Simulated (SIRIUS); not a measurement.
# Si2Mo (I4/mmm) in SIRIUS: convergence with smearing width

Aim: find how far smearing width must go before the results for Si2Mo settle, at LDA. This setting moves, with any that are tied to it; all else stays.

Program: SIRIUS 7.10.0. These are calculated values, not measurements. Logs are shortened: lines on timing, memory, paths and dates and some standing lists are left out, and cuts for length are marked. The log counts tension as positive stress, the text compression.

## 1. Starting point

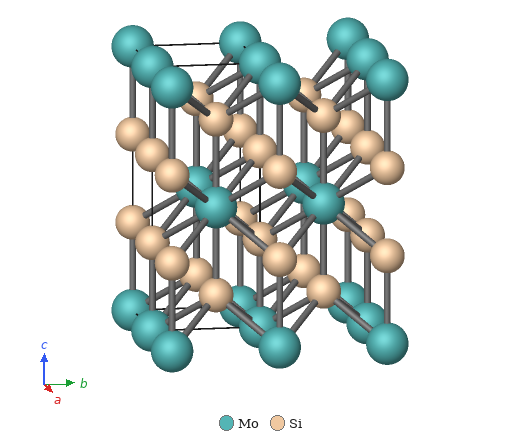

The structure, seen slightly off an axis (molybdenum teal, silicon light orange).

## 2. With smearing width 0.4 eV

File sirius.json:

```json
{
  "control": {
    "processing_unit": "cpu",
    "verbosity": 2,
    "num_bands_to_print": 19,
    "print_forces": true,
    "print_stress": true
  },
  "parameters": {
    "electronic_structure_method": "pseudopotential",
    "xc_functionals": ["XC_LDA_X", "XC_LDA_C_PW"],
    "gk_cutoff": 9.0,
    "pw_cutoff": 18.0,
    "ngridk": [6, 6, 6],
    "shiftk": [0, 0, 0],
    "smearing": "fermi_dirac",
    "smearing_width": 0.0146997289,
    "num_bands": 19,
    "num_mag_dims": 0,
    "num_dft_iter": 100,
    "energy_tol": 1e-08,
    "density_tol": 1e-06
  },
  "iterative_solver": {
    "type": "davidson",
    "min_tolerance": 1e-10
  },
  "mixer": {
    "type": "anderson",
    "beta": 0.7,
    "max_history": 8
  },
  "settings": {
    "tol_ne": 1e-10
  },
  "unit_cell": {
    "lattice_vectors": [
      [-0.352789122098, 0.352789122098, 0.866648527754],
      [0.352789122098, -0.352789122098, 0.866648527754],
      [0.352789122098, 0.352789122098, -0.866648527754]
    ],
    "lattice_vectors_scale": 8.5704507594,
    "atom_coordinate_units": "lattice",
    "atom_types": ["Mo", "Si"],
    "atom_files": {
      "Mo": "Mo.json",
      "Si": "Si.json"
    },
    "atoms": {
      "Mo": [
        [0.0, 0.0, 0.0]
      ],
      "Si": [
        [0.667, 0.667, 0.0],
        [0.333, 0.333, 0.0]
      ]
    }
  }
}
```

Potentials or basis: PseudoDojo 0.4.1 LDA stringent (scalar relativistic).

Run with:

```bash
$ upf_to_json Mo.upf
$ upf_to_json Si.upf
$ OMP_NUM_THREADS=1 sirius.scf --input=sirius.json --output=out.json --task=0
```

Run time: 77 s. Hardware: 1 thread of Arm Neoverse V2, shared host; peak memory 0.44 GiB.

Results:

| Quantity | Value |
| --- | --- |
| Free energy | -2148.7508 eV |
| Pressure | -4.6 GPa |
| Largest force | 0.238 eV/Å |
| Band gap on the k mesh | none (metal or under the smearing width) |

## 3. With smearing width 0.3 eV

sirius.json, as its differences from that of step 2:

```diff
@@ -16,3 +16,3 @@
     "smearing": "fermi_dirac",
-    "smearing_width": 0.0146997289,
+    "smearing_width": 0.0110247967,
     "num_bands": 19,
```

Potentials or basis: PseudoDojo 0.4.1 LDA stringent (scalar relativistic).

Run with:

```bash
$ upf_to_json Mo.upf
$ upf_to_json Si.upf
$ OMP_NUM_THREADS=1 sirius.scf --input=sirius.json --output=out.json --task=0
```

Wall time 78 s (1 thread of Arm Neoverse V2, shared host); peak memory 0.44 GiB.

It converged, with:

- Free energy: -2148.6674 eV
- Pressure: -5.5 GPa
- Largest force: 0.289 eV/Å
- Band gap on the k mesh: none (metal or under the smearing width)

## 4. With smearing width 0.2 eV

sirius.json, as its differences from that of step 3:

```diff
@@ -16,3 +16,3 @@
     "smearing": "fermi_dirac",
-    "smearing_width": 0.0110247967,
+    "smearing_width": 0.0073498644,
     "num_bands": 19,
@@ -37,7 +37,6 @@
     "lattice_vectors": [
-      [-0.352789122098, 0.352789122098, 0.866648527754],
-      [0.352789122098, -0.352789122098, 0.866648527754],
-      [0.352789122098, 0.352789122098, -0.866648527754]
+      [-3.023561799401, 3.023561799401, 7.427568532842],
+      [3.023561799401, -3.023561799401, 7.427568532842],
+      [3.023561799401, 3.023561799401, -7.427568532842]
     ],
-    "lattice_vectors_scale": 8.5704507594,
     "atom_coordinate_units": "lattice",
```

Run with:

```bash
$ upf_to_json Mo.upf
$ upf_to_json Si.upf
$ OMP_NUM_THREADS=1 sirius.scf --input=sirius.json --output=out.json --task=0
```

Run time: 77 s. Hardware: 1 thread of Arm Neoverse V2, shared host; peak memory 0.44 GiB.

The run converged. Its results:

| Quantity | Value |
| --- | --- |
| Free energy | -2148.6208 eV |
| Pressure | -6.0 GPa |
| Largest force | 0.330 eV/Å |
| Band gap on the k mesh | none (metal or under the smearing width) |

## 5. With smearing width 0.136 eV

sirius.json, as its differences from that of step 4:

```diff
@@ -16,3 +16,3 @@
     "smearing": "fermi_dirac",
-    "smearing_width": 0.0073498644,
+    "smearing_width": 0.0049979078,
     "num_bands": 19,
```

Run with:

```bash
$ upf_to_json Mo.upf
$ upf_to_json Si.upf
$ OMP_NUM_THREADS=1 sirius.scf --input=sirius.json --output=out.json --task=0
```

Wall time 75 s (1 thread of Arm Neoverse V2, shared host); peak memory 0.44 GiB.

It converged, with:

```
Free energy            : -2148.6057 eV
Pressure               : -6.2 GPa
Largest force          : 0.350 eV/Å
Band gap on the k mesh : none (metal or under the smearing width)
```

## 6. With smearing width 0.1 eV

sirius.json, as its differences from that of step 5:

```diff
@@ -16,3 +16,3 @@
     "smearing": "fermi_dirac",
-    "smearing_width": 0.0049979078,
+    "smearing_width": 0.0036749322,
     "num_bands": 19,
```

Potentials or basis: PseudoDojo 0.4.1 LDA stringent (scalar relativistic).

Run with:

```bash
$ upf_to_json Mo.upf
$ upf_to_json Si.upf
$ OMP_NUM_THREADS=1 sirius.scf --input=sirius.json --output=out.json --task=0
```

It took 73 s on 1 thread of Arm Neoverse V2, shared host; peak memory 0.44 GiB.

The run converged. Its results:

```yaml
Free_energy: -2148.6013 eV
Pressure: -6.3 GPa
Largest_force: 0.357 eV/Å
Band_gap_on_the_k_mesh: none (metal or under the smearing width)
```

## 7. With smearing width 0.05 eV

sirius.json, as its differences from that of step 6:

```diff
@@ -16,3 +16,3 @@
     "smearing": "fermi_dirac",
-    "smearing_width": 0.0036749322,
+    "smearing_width": 0.0018374661,
     "num_bands": 19,
```

Run with:

```bash
$ upf_to_json Mo.upf
$ upf_to_json Si.upf
$ OMP_NUM_THREADS=1 sirius.scf --input=sirius.json --output=out.json --task=0
```

It took 70 s on 1 thread of Arm Neoverse V2, shared host; peak memory 0.44 GiB.

The run converged. Its results:

- Free energy: -2148.5989 eV
- Pressure: -6.4 GPa
- Largest force: 0.357 eV/Å
- Band gap on the k mesh: none (metal or under the smearing width)

## 8. With smearing width 0.025 eV

sirius.json, as its differences from that of step 7:

```diff
@@ -16,3 +16,3 @@
     "smearing": "fermi_dirac",
-    "smearing_width": 0.0018374661,
+    "smearing_width": 0.0009187331,
     "num_bands": 19,
```

Run with:

```bash
$ upf_to_json Mo.upf
$ upf_to_json Si.upf
$ OMP_NUM_THREADS=1 sirius.scf --input=sirius.json --output=out.json --task=0
```

It took 72 s on 1 thread of Arm Neoverse V2, shared host; peak memory 0.44 GiB.

Results (log left out):

```yaml
Free_energy: -2148.5987 eV
Pressure: -6.4 GPa
Largest_force: 0.356 eV/Å
Band_gap_on_the_k_mesh: none (metal or under the smearing width)
```

## 9. With smearing width 0.01 eV

sirius.json, as its differences from that of step 8:

```diff
@@ -16,3 +16,3 @@
     "smearing": "fermi_dirac",
-    "smearing_width": 0.0009187331,
+    "smearing_width": 0.0003674932,
     "num_bands": 19,
```

Potentials or basis: PseudoDojo 0.4.1 LDA stringent (scalar relativistic).

Run with:

```bash
$ upf_to_json Mo.upf
$ upf_to_json Si.upf
$ OMP_NUM_THREADS=1 sirius.scf --input=sirius.json --output=out.json --task=0
```

The log of the run:

```text
[info] SIRIUS version : 7.10.0
[info] number of MPI ranks           : 1
[info] MPI grid                      : 1 1
[info] maximum number of OMP threads : 1
[fft] FFT context for density and potential
[fft] =====================================
[fft]   comm size                             : 1
[fft]   plane wave cutoff                     : 18
[fft]   grid size                             : 54 54 54   total : 157464
[fft]   grid limits                           : -26 27   -26 27   -26 27
[fft]   number of G-vectors within the cutoff : 13406
[fft]   local number of G-vectors             : 13406
[fft]   number of G-shells                    : 1967
[fft] FFT context for coarse grid
[fft] =====================================
[fft]   comm size                             : 1
[fft]   plane wave cutoff                     : 18
[fft]   grid size                             : 54 54 54   total : 157464
[fft]   grid limits                           : -26 27   -26 27   -26 27
[fft]   number of G-vectors within the cutoff : 13406
[fft]   local number of G-vectors             : 13406
[fft]   number of G-shells                    : 1967
[unit cell] lattice vectors
[unit cell]   a1 :      -3.0235617994      3.0235617994      7.4275685328
[unit cell]   a2 :       3.0235617994     -3.0235617994      7.4275685328
[unit cell]   a3 :       3.0235617994      3.0235617994     -7.4275685328
[unit cell] reciprocal lattice vectors
[unit cell]   b1 :       0.0000000000      1.0390370239      0.4229638057
[unit cell]   b2 :       1.0390370239      0.0000000000      0.4229638057
[unit cell]   b3 :       1.0390370239      1.0390370239     -0.0000000000
[unit cell] unit cell volume :       271.60912621 [a.u.^3]
[unit cell] 1/sqrt(omega)    :         0.06067752
[unit cell] MT volume        :         0.00000000 ( 0.00%)
[unit cell] IT volume        :       271.60912621 (100.00%)
[unit cell] number of atom types : 2
[unit cell] type id : 0 symbol : Mo mt_radius :  16.010000 num_atoms : 1
[unit cell] type id : 1 symbol : Si mt_radius :  15.090000 num_atoms : 2
[unit cell] total number of atoms : 3
[unit cell] number of symmetry classes : 2
[unit cell] number of PAW atoms : 0
[unit cell] atom id  type id  class id             position                      vector_field
[unit cell] ------------------------------------------------------------------------------------------
[unit cell]      0        0        0      0.00000   0.00000   0.00000      0.00000   0.00000   0.00000
[unit cell]      1        1        1      0.66700   0.66700   0.00000      0.00000   0.00000   0.00000
[unit cell]      2        1        1      0.33300   0.33300   0.00000      0.00000   0.00000   0.00000
[unit cell] atom id         position (Cartesian, a.u.)
[unit cell] ---------------------------------------------
[unit cell]      0       0.000000    0.000000    0.000000
[unit cell]      1      -0.000000    0.000000    9.908376
[unit cell]      2      -0.000000    0.000000    4.946761
[unit cell] class id : 0 atom id : 0
[... 364 lines left out ...]
[diagonalize] ik:   27   -1.645183   -0.698646   -0.696452   -0.693829    0.158427    0.242369    0.421002    0.486703    0.525881    0.529655    0.564812    0.587810    0.637367    0.738676    0.765806    0.828376    0.852192    0.873674    0.882344
[diagonalize] ik:   28   -1.645354   -0.698827   -0.694051   -0.694051    0.128793    0.253136    0.456814    0.502465    0.519836    0.519836    0.600948    0.615017    0.615017    0.673724    0.766010    0.813479    0.860017    0.860017    0.931517
[diagonalize] ik:   29   -1.645349   -0.699049   -0.694067   -0.694067    0.155995    0.215327    0.452971    0.497474    0.560166    0.560166    0.563008    0.563008    0.602220    0.750095    0.765756    0.801251    0.891177    0.918217    0.933673
[find] Charges and magnetic moments
[find] --------------------------------------------------------------------------------
[find] total charge          : 22.000000
[find] Energy
[find] --------------------------------------------------------------------------------
[find] valence_eval_sum               :      -1.80166248
[find] <rho|V^{XC}>                   :     -14.16303199
[find] <rho|E^{XC}>                   :     -13.55019046
[find] <mag|B^{XC}>                   :       0.00000000
[find] <rho|V^{H}>                    :      30.04088388
[find] one-electron contribution      :     -17.67951437 (Ha),     -35.35902873 (Ry)
[find] hartree contribution           :      15.02044194
[find] xc contribution                :     -13.55019046
[find] ewald contribution             :     -62.75028046
[find] PAW contribution               :       0.00000000
[find] smearing (-TS)                 :      -0.00000000
[find] SCF correction                 :      -0.00000149
[find] Total energy                   :     -78.95954484 (Ha),    -157.91908969 (Ry)
[find] Free energy (E-TS)             :     -78.95954484 (Ha),    -157.91908969 (Ry)
[find] band gap (eV)                  :       0.00000000
[find] Efermi                         :       0.58134112
[find] iteration : 17, RMS : 2.132622731685e-08, energy difference : -8.512301974406e-12
[find] Hartree energy of density residual : 6.704267882446e-14
[find] bands are converged : true
[find] iterative solver converged : true
[find] converged after 18 SCF iterations!
[find] Charges and magnetic moments
[find] --------------------------------------------------------------------------------
[find] total charge          : 22.000000
[find] Energy
[find] --------------------------------------------------------------------------------
[find] valence_eval_sum               :      -1.80166248
[find] <rho|V^{XC}>                   :     -14.16303199
[find] <rho|E^{XC}>                   :     -13.55019046
[find] <mag|B^{XC}>                   :       0.00000000
[find] <rho|V^{H}>                    :      30.04088388
[find] one-electron contribution      :     -17.67951437 (Ha),     -35.35902873 (Ry)
[find] hartree contribution           :      15.02044194
[find] xc contribution                :     -13.55019046
[find] ewald contribution             :     -62.75028046
[find] PAW contribution               :       0.00000000
[find] smearing (-TS)                 :      -0.00000000
[find] SCF correction                 :      -0.00000149
[find] Total energy                   :     -78.95954484 (Ha),    -157.91908969 (Ry)
[find] Free energy (E-TS)             :     -78.95954484 (Ha),    -157.91908969 (Ry)
[find] band gap (eV)                  :       0.00000000
[find] Efermi                         :       0.58134112
[ground_state] === stress tensor components [kbar] ===
[ground_state] === stress_kin ===
[ground_state] -18554.529375   -0.000000    0.000000
[ground_state]    -0.000000-18554.529375    0.000000
[ground_state]     0.000000    0.000000-18550.469915
[ground_state] === stress_har ===
[ground_state] -6851.997236   -0.000000    0.000000
[ground_state]    -0.000000-6851.997236    0.000000
[ground_state]     0.000000    0.000000-2566.320416
[ground_state] === stress_ewald ===
[ground_state] 21203.221184    0.000000   -0.000000
[ground_state]     0.00000021203.221184   -0.000000
[ground_state]    -0.000000   -0.00000025565.380740
[ground_state] === stress_vloc ===
[ground_state] 14397.141221    0.000000   -0.000000
[ground_state]     0.00000014397.141221   -0.000000
[ground_state]    -0.000000   -0.000000 5793.715189
[ground_state] === stress_xc ===
[ground_state]   663.836965    0.000000   -0.000000
[ground_state]     0.000000  663.836965   -0.000000
[ground_state]    -0.000000   -0.000000  663.836965
[ground_state] === stress_core ===
[ground_state]  3591.263897    0.000000   -0.000000
[ground_state]     0.000000 3591.263897   -0.000000
[ground_state]    -0.000000   -0.000000 3595.555962
[ground_state] === stress_nonloc ===
[ground_state] -14391.982756   -0.000000    0.000000
[ground_state]    -0.000000-14391.982756    0.000000
[ground_state]     0.000000    0.000000-14424.424702
[ground_state] === stress_us_nl ===
[ground_state] -14391.982756   -0.000000    0.000000
[ground_state]    -0.000000-14391.982756    0.000000
[ground_state]     0.000000    0.000000-14424.424702
[ground_state] === stress_total ===
[ground_state]    56.953901   -0.000000   -0.000000
[ground_state]    -0.000000   56.953901   -0.000000
[ground_state]    -0.000000   -0.000000   77.273823
[ground_state] ==== total Forces in Ha/bohr =====
[ground_state] atom:    0, force:       0.0000000      0.0000000      0.0000000
[ground_state] atom:    1, force:       0.0000000     -0.0000000     -0.0069199
[ground_state] atom:    2, force:      -0.0000000     -0.0000000      0.0069199
[ground_state] ==== ultrasoft contribution from Qij =====
[ground_state] atom:    0, force:       0.0000000      0.0000000      0.0000000
[ground_state] atom:    1, force:       0.0000000      0.0000000      0.0000000
[ground_state] atom:    2, force:       0.0000000      0.0000000      0.0000000
[ground_state] ==== non-local contribution from Beta-projector =====
[ground_state] atom:    0, force:       0.0000000      0.0000000      0.0000000
[ground_state] atom:    1, force:       0.0000000     -0.0000000     -0.0052172
[ground_state] atom:    2, force:      -0.0000000     -0.0000000      0.0052172
[ground_state] ==== contribution from local potential =====
[ground_state] atom:    0, force:       0.0000000      0.0000000      0.0000000
[ground_state] atom:    1, force:      -0.0000000      0.0000000     -0.7309952
[ground_state] atom:    2, force:       0.0000000      0.0000000      0.7309952
[ground_state] ==== contribution from core density =====
[ground_state] atom:    0, force:       0.0000000      0.0000000      0.0000000
[ground_state] atom:    1, force:       0.0000000     -0.0000000     -0.0001744
[ground_state] atom:    2, force:       0.0000000      0.0000000      0.0001744
[ground_state] ==== Ewald forces from ions =====
[ground_state] atom:    0, force:       0.0000000      0.0000000      0.0000000
[ground_state] atom:    1, force:       0.0000000      0.0000000      0.7294669
[ground_state] atom:    2, force:       0.0000000      0.0000000     -0.7294669
[~DFT_ground_state] local op. applied: 22049
[~DFT_ground_state] evp. work count: 4612.86
[~DFT_ground_state] number of iterative solver steps: 1285
```

Run time: 73 s. Hardware: 1 thread of Arm Neoverse V2, shared host; peak memory 0.44 GiB.

Results:

```yaml
Free_energy: -2148.5987 eV
Pressure: -6.4 GPa
Largest_force: 0.356 eV/Å
Band_gap_on_the_k_mesh: none (metal or under the smearing width)
```

## 10. Summary

```tsv
smearing width	energy less the tightest run, at zero smearing (meV/atom)	pressure (GPa)	largest force (eV/Å)	SCF cycles	CPU time (s)	peak memory (GiB)
0.4 eV	19.59	-4.63	0.238	18	77	0.44
0.3 eV	8.67	-5.46	0.289	18	78	0.44
0.2 eV	3.18	-5.99	0.330	18	77	0.44
0.136 eV	1.30	-6.21	0.350	18	75	0.44
0.1 eV	0.59	-6.30	0.357	18	73	0.44
0.05 eV	0.08	-6.37	0.357	17	70	0.44
0.025 eV	0.00	-6.37	0.356	18	72	0.44
0.01 eV	0.00	-6.37	0.356	18	73	0.44
```

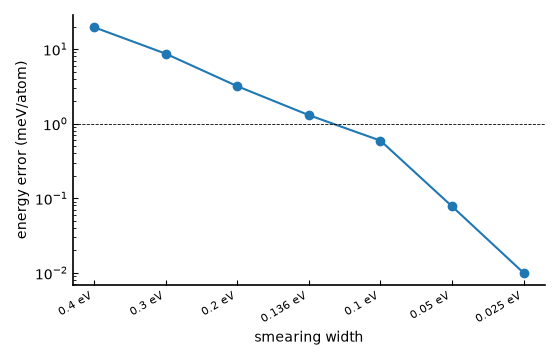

Size of the energy error against the tightest run, which is left out; errors under 0.01 meV/atom are drawn at 0.01, and the dashed line marks 1 meV/atom.

Against the tightest run, the energy stays within 1 meV/atom from 0.1 eV on; the pressure stays within 0.1 GPa from 0.1 eV on; the largest force stays within 0.005 eV/Å from 0.1 eV on. Narrower smearing needs a denser k mesh, so at a fixed mesh the narrowest width isn't the most accurate. The tightest run that finished is the yardstick and may itself not be fully converged.

Caveats: all runs use coarse meshes.
